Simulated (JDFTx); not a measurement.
GaN: geometry relaxation (part 4 of 4)

GaN (P6₃mc, 8 atoms in the cell); Kohn-Sham DFT of a periodic cell, PBEsol, PseudoDojo-SR-PBEsol-0.4.1-standard, no spin polarisation (JDFTx 1.7.0 (patched build)); cutoff 1142.88 eV, 4×4×1 k-mesh, fermi-dirac of 0.05 eV. The structure derives from a Materials Project entry.

Geometry of the input (Å; fractional positions):
```
3.2115  0.0000  0.0000
-1.6058  2.7813  0.0000
0.0000  0.0000  10.3568
Ga 0.0000  0.0000  0.7859
Ga 0.6667  0.3333  0.0373
Ga 0.3333  0.6667  0.5373
Ga 0.0000  0.0000  0.2859
N  0.0000  0.0000  0.0930
N  0.6667  0.3333  0.3437
N  0.0000  0.0000  0.5930
N  0.3333  0.6667  0.8437
```

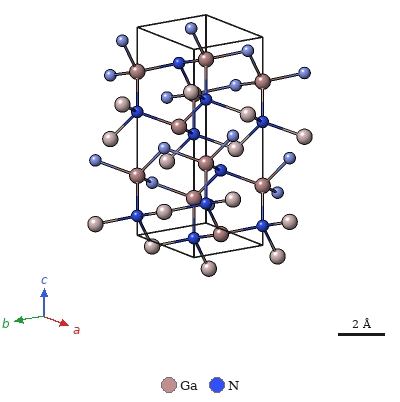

The input geometry (ball-and-stick view of the cell of the calculation, seen at an oblique angle; neighbours outside the cell are drawn fainter).

Results in brief:

- outcome: converged
- space group (tolerance 0.01 Å): P6₃mc (186)
- electrons treated: 72
- free energy: −8394.6935 eV
- gap on the k-point mesh: 1.34 eV
- pressure: 0.00 GPa
- final volume: 87.33 Å³
- largest force (length of the vector) at the end: 0.002 eV/Å
- final cell: a = 3.125 Å, b = 3.125 Å, c = 10.326 Å, α = 90.00°, β = 90.00°, γ = 120.00°
- wall time: 18 min
- peak memory: 0.23 GiB

Remarks:

Points of doubt noted for this run: coarse mesh.

Hardware used: one thread of Arm Neoverse N1. The host was shared with other jobs.
